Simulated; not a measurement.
# Band-structure calculation of MoS2

MoS2 (R3m, 3 atoms in the cell), computed with DFT PBE, spin-orbit coupling, plane waves, PAW.

The structure derives from an entry of the Crystallography Open Database. It belongs to a series of runs on one base structure; here: spin-orbit coupling: bands, spin texture, Fermi surface.

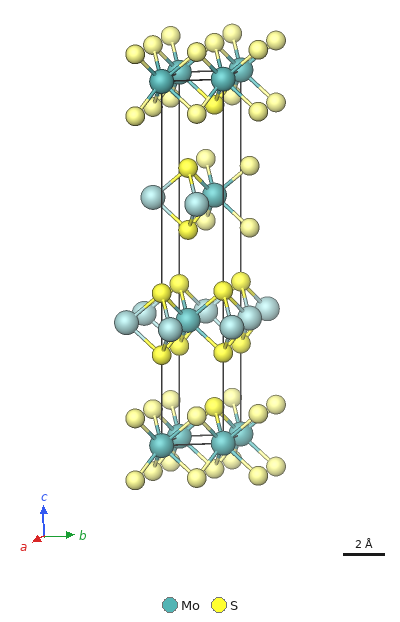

The input geometry (ball-and-stick view of the cell 3 times as large as that of the calculation, set on its symmetry axes, seen slightly off an axis; neighbours outside the cell are drawn fainter). An atom can appear more than once, as a periodic image. Near neighbours in the periodic cell (some may lie outside the picture): Mo has 6 S at 2.40 Å; S has 3 Mo at 2.40 Å.

### Input
```yaml
crystal:
  lattice:
    - [1.580962695, 0.9127692375, 6.1274902416]
    - [-1.580962695, 0.9127692375, 6.1274902416]
    - [0.0, -1.8255384751, 6.1274902416]
  atoms:
    - { symbol: Mo, position: [6.3122e-06, 6.3122e-06, 6.3122e-06] }
    - { symbol: S, position: [0.751693915, 0.751693915, 0.751693915] }
    - { symbol: S, position: [0.5815997728, 0.5815997728, 0.5815997728] }
basis:
  ecutwfc: 420
  ecutrho_ratio: 4
kpoints:
  mp_grid: { grid: [10, 10, 10] }
  band_path:
    path:
      - [[0.0, 0.0, 0.0], [-0.5, -0.5, -0.5], [-0.5, -0.18145998, -0.81854002]]
      - [[-0.18145998, 0.18145998, -0.5], [0.0, 0.0, -0.5], [0.0, 0.0, 0.0], [0.0, 0.34072999, -0.34072999]]
      - [[-0.34072999, 0.0, -0.65927001], [-0.5, 0.0, -0.5], [0.0, 0.0, 0.0]]
    npoints: 10
hamiltonian:
  xc: pbe
scf:
  occupations: { method: gaussian, width: 0.05 }
output:
  forces: true
  stress: true
  eigenvalues: true
  populations: true
  eigenstates:
    nscf_kmesh: { grid: [16, 16, 16] }
    de_dk: true
    e_range: [-2.5, 3.400114507468]
  write_density: true
  write_potential: true
  elf: true
  volumetric_format: npy
magnetization:
  noncollinear: true
  spin_orbit: true
```

Hardware: 4 threads of Intel Xeon @ 2.50GHz (Skylake/Cascade Lake), 12 GiB of memory available, shared host.

Launched with:
```bash
dft run input.yaml --threads 4 --pin off --max-ram 9216MiB --backend cpu --events-out ev --progress --plain --runs-dir out
```

### Log
```
basis.fft_grid_basis auto: the FFT boxes are laid along the combinations [[1, -1, 0], [0, 1, 0], [0, -1, 1]] of the cell's own vectors, 3.162, 6.394 and 3.162 Å long. The dense box has 24×45×24 points. Along the cell's own vectors, as sized, it would have 45×45×45, 3.52 times as many. Of the 6 symmetry operations that the crystal satisfies within crystal.symmetry.tolerance (time reversal apart; of a slab, those that keep its plane) the dense box along the cell's own vectors carries 6, and the one as laid loses 4 of those. basis.fft_grid_basis: typed keeps the cell's own vectors: state it where this run's energies or levels are differenced outside the engine with another run's, or held beside a run that keeps those vectors. Those combinations have planes normal to reciprocal vector 3, as the cell's own vectors have. Each planar average written beside output.write_density, output.write_potential has a row for each plane of the box: 24. The volumetric files lie along those combinations, not along the cell's own vectors: a cube or XSF file states them, and fields.json those of NumPy files.
Engine: dft, x86_64-unknown-linux-gnu
Pseudopotentials: kind: paw_fr
Pseudopotential: Mo, paw_fr, valence charge 14, recommended cutoff 420 eV (normal), Mo.paw#standard-fr
Pseudopotential: S, paw_fr, valence charge 6, recommended cutoff 420 eV (normal), S.paw#standard-fr
Functional definition: PBE
  parameter kappa = 0.804
  parameter beta = 0.06672455060314922
  exchange = pbe_x(kappa = kappa, mu = beta*pi^2/3)
  correlation = pbe_c(beta = beta)
non-collinear run that drives no moment, with spin-orbit: no starting moment large enough to seed its density (crystal.atoms[].spin), no starting occupations that ask for one, no magnetisation constraint and no magnetic field, so the semilocal B_xc is pinned to zero
Crystal: 3 atoms, lattice volume = 53.054 Å³
Basis set: ecut = 420 eV, 1011 PW (Γ), FFT grids on a1−a2, a2, −a2+a3, exchange–correlation on 48×90×48 points (8 copies of the dense FFT grid, shifted against one another)
Bands: 34, of which v1, the nominal top of the filled ones, is band 26 counted from 1 (25 counted from 0)
Symmetry: 6 space group operations + 6 with time reversal
Magnetic group: BNS 160.66 (UNI 1296), of the structure as read, at distance tolerance 3.8e-5 Å
k-points: 116 of 1000 (time reversal used)
Projection manifold: j_resolved (fully-relativistic pseudo-atomic orbitals)
Non-local potential: Mo, projectors of the file, l = 0: 3, l = 1: 4, l = 2: 4, l = 3: 2
Non-local potential: S, projectors of the file, l = 0: 2, l = 1: 4, l = 2: 4
PAW form: soft (Blöchl's): semilocal exchange-correlation on the pseudo side does not see the compensation charge
PAW one-centre angular grid: Mo, 590 points (default); XC on 64 Gauss nodes
PAW one-centre angular grid: S, 110 points (default); XC on 64 Gauss nodes
Initial density: superposition of atomic densities (chi_scale 0.1, normalization cell, long waves kept (reshape's long-wave potential 0.07 eV rms))
Initial wavefunctions: pseudopotential atomic-orbital guess
Functional: x = pbe(κ = 0.804, μ = 0.2195149727645171), c = pbe(β = 0.06672455060314922)
SCF iter   1: F=—  HF=-6764.695839 eV  |F-HF|=—  |Δ(HF+E_count)|=         —  Δρ=6.11e-2  dr2=2.48e0  dr2_m=0.00e0 (ungated)  ethr=3.10e-3  |M|=0.00e0 ∫|m|=0.00e0 μB  |m|>n=0.0e0 m-floor=0.0e0 τ_xc=0.0e0  β_m=0.30  ⟨swp⟩=8.6  Hψ=21333  notcnv=0
preconditioner: auto → none  [insulator: Δε(μ)=0.778 eV  Ē_g=8.555 eV  σ=0.050 eV  W_gap=1.00  n_scr=16 (ndim 8)  ℏωp=21.6 eV  f_vac=0.000  D(μ)=0.00/eV (n_scr^D=0)  ε∞_Penn≈7.4]
SCF iter   2: F=—  HF=-6764.040511 eV  |F-HF|=—  |Δ(HF+E_count)|=   6.55e-1  Δρ=2.75e-2  dr2=4.99e-1  dr2_m=0.00e0 (ungated)  ethr=3.10e-3  |M|=0.00e0 ∫|m|=0.00e0 μB  |m|>n=0.0e0 m-floor=0.0e0 τ_xc=0.0e0  β_m=0.35  ⟨swp⟩=2.5  Hψ=8124  notcnv=0  defer=305
SCF iter   3: F=—  HF=-6764.020467 eV  |F-HF|=—  |Δ(HF+E_count)|=   2.00e-2  Δρ=2.40e-2  dr2=5.79e-1  dr2_m=0.00e0 (ungated)  ethr=1.92e-3  |M|=0.00e0 ∫|m|=0.00e0 μB  |m|>n=0.0e0 m-floor=0.0e0 τ_xc=0.0e0  β_m=0.29  ⟨swp⟩=2.8  Hψ=6279  notcnv=0  defer=305
SCF iter   4: F=—  HF=-6763.942952 eV  |F-HF|=—  |Δ(HF+E_count)|=   7.75e-2  Δρ=1.18e-2  dr2=3.44e-2  dr2_m=0.00e0 (ungated)  ethr=1.92e-3  |M|=0.00e0 ∫|m|=0.00e0 μB  |m|>n=0.0e0 m-floor=0.0e0 τ_xc=0.0e0  β_m=0.48  ⟨swp⟩=2.1  Hψ=5616  notcnv=0  defer=303
SCF iter   5: F=—  HF=-6763.939903 eV  |F-HF|=—  |Δ(HF+E_count)|=   3.05e-3  Δρ=1.05e-3  dr2=2.72e-4  dr2_m=0.00e0 (ungated)  ethr=1.32e-4  |M|=0.00e0 ∫|m|=0.00e0 μB  |m|>n=0.0e0 m-floor=0.0e0 τ_xc=0.0e0  β_m=0.61  ⟨swp⟩=2.5  Hψ=5662  notcnv=0  defer=303
SCF iter   6: F=—  HF=-6763.939986 eV  |F-HF|=—  |Δ(HF+E_count)|=   8.28e-5  Δρ=3.25e-4  dr2=1.33e-4  dr2_m=0.00e0 (ungated)  ethr=1.05e-6  |M|=0.00e0 ∫|m|=0.00e0 μB  |m|>n=0.0e0 m-floor=0.0e0 τ_xc=0.0e0  β_m=0.54  ⟨swp⟩=2.1  Hψ=6650  notcnv=0  defer=303
SCF iter   7: F=—  HF=-6763.939975 eV  |F-HF|=—  |Δ(HF+E_count)|=   1.12e-5  Δρ=2.21e-4  dr2=5.76e-5  dr2_m=0.00e0 (ungated)  ethr=5.12e-7  |M|=0.00e0 ∫|m|=0.00e0 μB  |m|>n=0.0e0 m-floor=0.0e0 τ_xc=0.0e0  β_m=0.44  ⟨swp⟩=2.0  Hψ=5489  notcnv=0  defer=303
SCF iter   8: F=—  HF=-6763.939968 eV  |F-HF|=—  |Δ(HF+E_count)|=   6.92e-6  Δρ=1.02e-4  dr2=9.81e-6  dr2_m=0.00e0 (ungated)  ethr=2.21e-7  |M|=0.00e0 ∫|m|=0.00e0 μB  |m|>n=0.0e0 m-floor=0.0e0 τ_xc=0.0e0  β_m=0.60  ⟨swp⟩=1.7  Hψ=3872  notcnv=0  defer=303
SCF iter   9: F=—  HF=-6763.939967 eV  |F-HF|=—  |Δ(HF+E_count)|=   5.17e-7  Δρ=2.42e-5  dr2=4.72e-7  dr2_m=0.00e0 (ungated)  ethr=3.77e-8  |M|=0.00e0 ∫|m|=0.00e0 μB  |m|>n=0.0e0 m-floor=0.0e0 τ_xc=0.0e0  β_m=0.60  ⟨swp⟩=2.1  Hψ=4668  notcnv=0  defer=303
SCF iter  10: F=—  HF=-6763.939967 eV  |F-HF|=—  |Δ(HF+E_count)|=   2.00e-7  Δρ=3.46e-6  dr2=5.22e-9  dr2_m=0.00e0 (ungated)  ethr=1.82e-9  |M|=0.00e0 ∫|m|=0.00e0 μB  |m|>n=0.0e0 m-floor=0.0e0 τ_xc=0.0e0  β_m=0.68  ⟨swp⟩=2.1  Hψ=5275  notcnv=0  defer=303
SCF iter  11: F=—  HF=-6763.939967 eV  |F-HF|=—  |Δ(HF+E_count)|=   3.55e-9  Δρ=6.00e-7  dr2=2.03e-10  dr2_m=0.00e0 (ungated)  ethr=2.01e-11  |M|=0.00e0 ∫|m|=0.00e0 μB  |m|>n=0.0e0 m-floor=0.0e0 τ_xc=0.0e0  β_m=0.71  ⟨swp⟩=2.0  Hψ=5715  notcnv=0  defer=303
SCF iter  12: F=—  HF=-6763.939967 eV  |F-HF|=—  |Δ(HF+E_count)|=  1.93e-10  Δρ=4.47e-7  dr2=4.22e-10  dr2_m=0.00e0 (ungated)  ethr=1.00e-12  |M|=0.00e0 ∫|m|=0.00e0 μB  |m|>n=0.0e0 m-floor=0.0e0 τ_xc=0.0e0  β_m=0.71  ⟨swp⟩=2.2  Hψ=5624  notcnv=0  defer=303
SCF iter  13: F=—  HF=-6763.939967 eV  |F-HF|=—  |Δ(HF+E_count)|=  3.00e-11  Δρ=3.79e-7  dr2=1.82e-10  dr2_m=0.00e0 (ungated)  ethr=1.00e-12  |M|=0.00e0 ∫|m|=0.00e0 μB  |m|>n=0.0e0 m-floor=0.0e0 τ_xc=0.0e0  β_m=0.51  ⟨swp⟩=2.0  Hψ=5215  notcnv=0  defer=303
SCF iter  14: F=—  HF=-6763.939967 eV  |F-HF|=—  |Δ(HF+E_count)|=  2.18e-11  Δρ=1.17e-7  dr2=1.87e-11  dr2_m=0.00e0 (ungated)  ethr=1.00e-12  |M|=0.00e0 ∫|m|=0.00e0 μB  |m|>n=0.0e0 m-floor=0.0e0 τ_xc=0.0e0  β_m=0.64  ⟨swp⟩=1.6  Hψ=3788  notcnv=0  defer=303
SCF iter  15: F=-6763.939967 eV  HF=-6763.939967 eV  |F-HF|=9.09e-13  |Δ(HF+E_count)|=    0.00e0  Δρ=2.06e-8  dr2=5.03e-13  dr2_m=0.00e0 (ungated)  ethr=1.00e-12  |M|=0.00e0 ∫|m|=0.00e0 μB  |m|>n=0.0e0 m-floor=0.0e0 τ_xc=0.0e0  ⟨swp⟩=10.9  Hψ=18090  notcnv=0
SCF 1 converged in 15 iterations: F = -6763.939967 eV  dr2 = 5.03e-13
  greatest PAW one-centre occupation: 0.998 electrons in one spin orbital (limit 2), on the Mo atom at site 0 (counted from 0), in its partial waves of l = 0
```

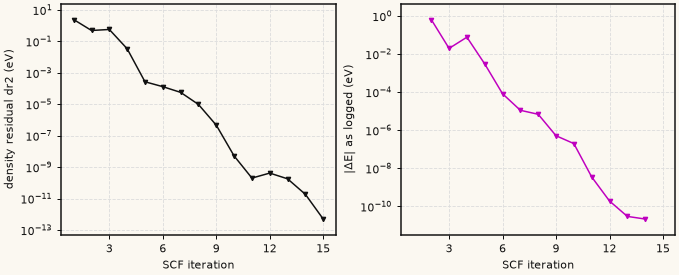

Convergence of the self-consistent field: density residual dr2 and size of the energy change against the SCF iteration. The residual comes down, with one marked jump up, by a factor of about 2, at step 12.

```
NSCF: frozen V_eff on 73 k-points
NSCF: frozen V_eff on 417 k-points
SCF converged after 15 iterations
Magnetization: |M| = 0.0000 μB,  M = (+0.0000, +0.0000, +0.0000) μB
Absolute magnetization: 0.0000 μB (∫|m|)
  site 0: m = (+0.0000, +0.0000, +0.0000) μB, |m| = 0.0000 μB  (R = 0.99 Å)
  site 1: m = (+0.0000, +0.0000, +0.0000) μB, |m| = 0.0000 μB  (R = 0.99 Å)
  site 2: m = (+0.0000, +0.0000, +0.0000) μB, |m| = 0.0000 μB  (R = 0.99 Å)
Free energy (F): -6763.939967 eV
Harris-Foulkes:  -6763.939967 eV  (|F-HF|=9.09e-13)
Internal energy: -6763.939967 eV  (E = F + TS)
E sigma→0 (E₀):  -6763.939967 eV
Fermi energy:    11.538611 eV
--- Per-component energies (eV) ---
  E_band       = -152.476948
  E_kinetic    = 656.554150
  E_local      = -1940.026861  (includes V_loc(G=0)·N_el)
  E_nonlocal   = 198.863462
  E_hartree    = 745.401472
  E_xc         = -378.757530
  E_vxc        = -405.371498  (∫ρ·V_xc dr)
  E_paw        = -4402.525449  (= ΣΔE_a)
  E_vpaw       = -153.299213  (= ΣTr[D̂ρ^β])
  E_aug_tail   = 0.000041  (compensation charges beyond the density's cutoff)
  E_ewald      = -1643.449251
  E_smearing   = -0.000000  (= −TS)
  E_closure    = 0.000000  (closes the sum)
  Σ components = -6763.939967   (vs F -6763.939967, Δ=0.00e0)
--- Forces (eV/Å), atoms counted from 1 ---
  atom   1  Mo     0.00000000    -0.00000000     0.00053832
  atom   2  S      0.00000000     0.00000000    -0.00058881
  atom   3  S      0.00000000    -0.00000000     0.00005050
  max |Σ_I F_I| component: 7.26e-9 eV/Å
--- Stress (GPa, compression-positive) ---
        2.957221       0.000000      -0.000000
        0.000000       2.957221      -0.000000
       -0.000000      -0.000000       2.966021
  P = ⅓ Tr σ = 2.9602 GPa (29.602 kbar)
--- Band table (eV; the first three rows and the last of 116) ---
  k-point 0: bands = ["-50.4329", "-50.4329", "-26.1623", "-26.1623", "-23.7369", "-23.7369", "-23.5713", "-23.5713", "-3.9391", "-3.9391", "-2.2516", "-2.2516", "4.1494", "4.1494", "7.7575", "7.7575", "7.8250", "7.8250", "8.8429", "8.8429", "8.9296", "8.9296", "9.8774", "9.8774", "9.9120", "9.9120", "13.0910", "13.0910", "13.1724", "13.1724", "13.5128", "13.5128", "13.5131", "13.5131"]
  k-point 1: bands = ["-50.4290", "-50.4290", "-26.1727", "-26.1727", "-23.7417", "-23.7417", "-23.5965", "-23.5965", "-3.7847", "-3.7847", "-2.2028", "-2.2028", "4.3303", "4.3306", "7.4630", "7.4638", "7.9513", "7.9519", "8.3571", "8.3603", "8.6522", "8.6528", "9.8278", "9.8343", "10.1129", "10.1159", "12.9908", "13.0252", "13.0686", "13.1038", "13.3063", "13.3466", "13.3968", "13.4363"]
  k-point 2: bands = ["-50.4188", "-50.4188", "-26.2007", "-26.2007", "-23.7628", "-23.7628", "-23.6516", "-23.6515", "-3.3545", "-3.3542", "-2.0670", "-2.0664", "4.7587", "4.7601", "6.7767", "6.7809", "7.4613", "7.4707", "8.1312", "8.1340", "8.3828", "8.3859", "9.6602", "9.6655", "9.8325", "9.8384", "12.3733", "12.3868", "13.0182", "13.0228", "13.3949", "13.3968", "13.8736", "13.8799"]
  k-point 115: bands = ["-50.4329", "-50.4329", "-26.1624", "-26.1624", "-23.7370", "-23.7370", "-23.5713", "-23.5713", "-3.6525", "-3.6525", "-2.7219", "-2.7219", "5.2203", "5.2203", "7.5246", "7.5246", "7.7412", "7.7412", "7.8122", "7.8122", "8.8786", "8.8786", "8.9628", "8.9628", "11.1010", "11.1010", "13.1969", "13.1969", "13.2633", "13.2633", "13.3659", "13.3659", "13.3792", "13.3792"]
--- Löwdin populations: 3 sites ---
  site symbol       q [e]
     0     Mo     13.6845
     1      S      6.0562
     2      S      6.0602
  spilling = 0.007660 (of n_electrons = 26.000000)
--- Fermi surface from the table of eigenstates not read: on its mesh, or on one of the eight of every second point, the electrons fill whole bands (an insulator's do; a metal wants a denser output.eigenstates.nscf_kmesh) ---
```

### File populations.tsv
```
# site	symbol	l	j	q
# orbitals = lowdin
# n_electrons = 26.000000
# spilling = 0.007660
0	Mo	0_4S	0.5	1.966154
0	Mo	0_5S	0.5	0.521346
0	Mo	1_4P	0.5	1.998152
0	Mo	1_4P	1.5	3.995703
0	Mo	2_4D	1.5	2.124888
0	Mo	2_4D	2.5	3.078256
1	S	0_3S	0.5	1.769056
1	S	1_3P	0.5	1.439179
1	S	1_3P	1.5	2.847937
2	S	0_3S	0.5	1.769372
2	S	1_3P	0.5	1.440331
2	S	1_3P	1.5	2.850454
```

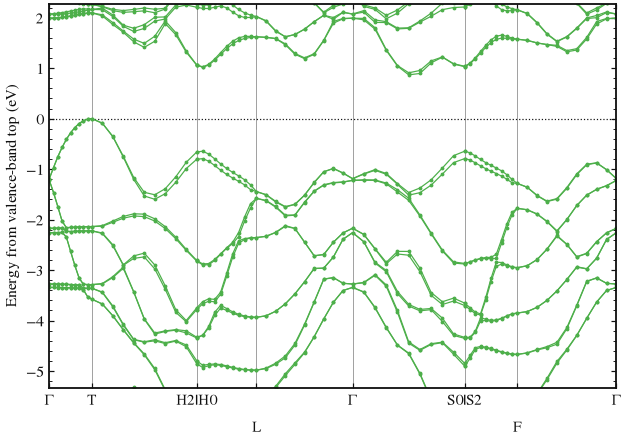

Band structure along Γ–T–H2|H0–L–Γ–S0|S2–F–Γ, with energies from the valence-band top. There is a gap of 0.87 eV on this path, indirect, from T to between Γ and S0.

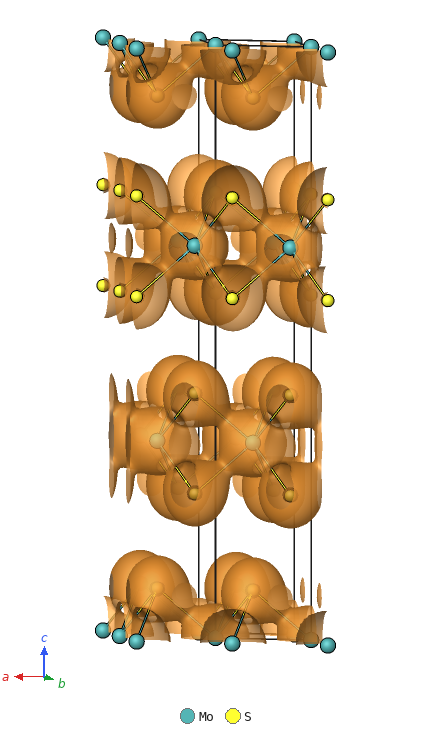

Isosurface of the valence pseudo-density at 0.5 e/Å³ (orange), seen at an oblique angle. Sticks mark near contacts. The outline is the cell set on symmetry axes. At this value the density is joined into sheets; it holds about 70 % of the electrons treated as valence (semicore included). On the grid the lowest density along these lines, outside the cores, is 0.61 e/Å³ (Mo–S, 2.40 Å). In a PAW calculation such maps are meaningful between the atoms, not at the nuclei.

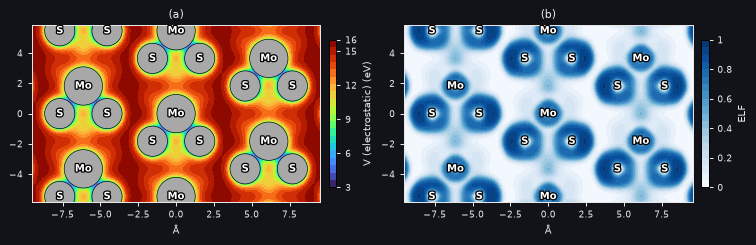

(a) electrostatic potential energy of an electron; (b) electron localisation function on the (110) plane of the conventional cell. Grey discs, where drawn, cover atomic cores. Mo–S (2.40 Å): the ELF is about 0.45 at the midpoint. The strong features right at Mo lie inside the PAW spheres (semicore, d or f shells) and say nothing about bonding. Outside the cores the potential energy rises away from the atoms and is highest about 2.3 Å from the nearest atoms; outside the discs it spans about 12 eV, and its zero is arbitrary.

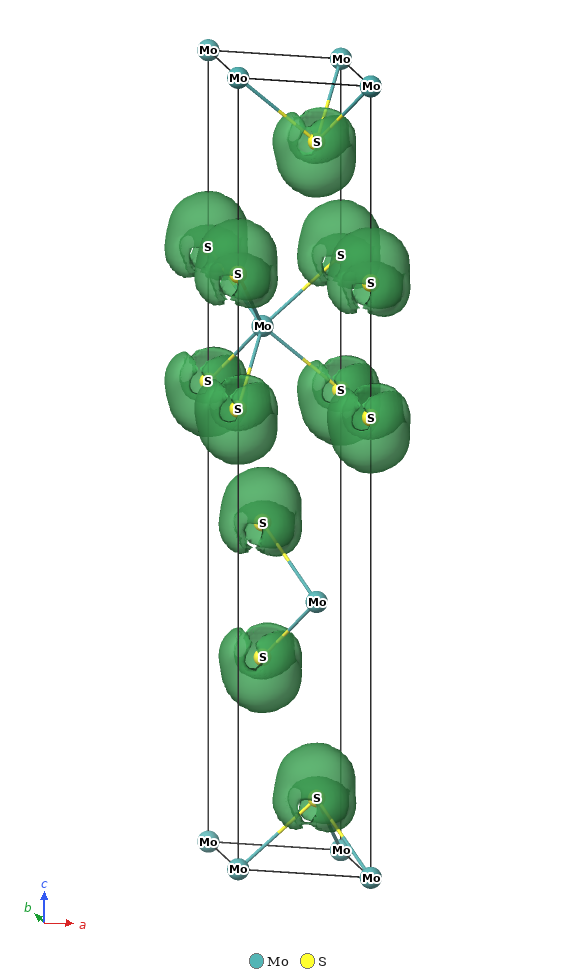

Isosurface of the ELF at 0.8 (green), seen slightly off an axis. Core shells and regions of very low density are left out. Sticks mark near contacts. The outline is the cell set on symmetry axes. Values along some short contacts: Mo–S (2.40 Å): the ELF is about 0.45 at the midpoint.

### Summary

- outcome: converged
- space group (tolerance 0.01 Å): R3m (160)
- electrons treated: 26
- free energy: −6763.9400 eV
- Fermi energy: 11.539 eV
- gap on the k-point mesh: 0.88 eV
- gap on the band path: 0.87 eV
- net moment of the cell: 0.00 μB
- integrated absolute moment: 0.00 μB
- pressure: 2.96 GPa
- largest force (length of the vector): 0.001 eV/Å
- wall time: 69 s (CPU time 4.5 min)
- peak memory: 1.1 GiB
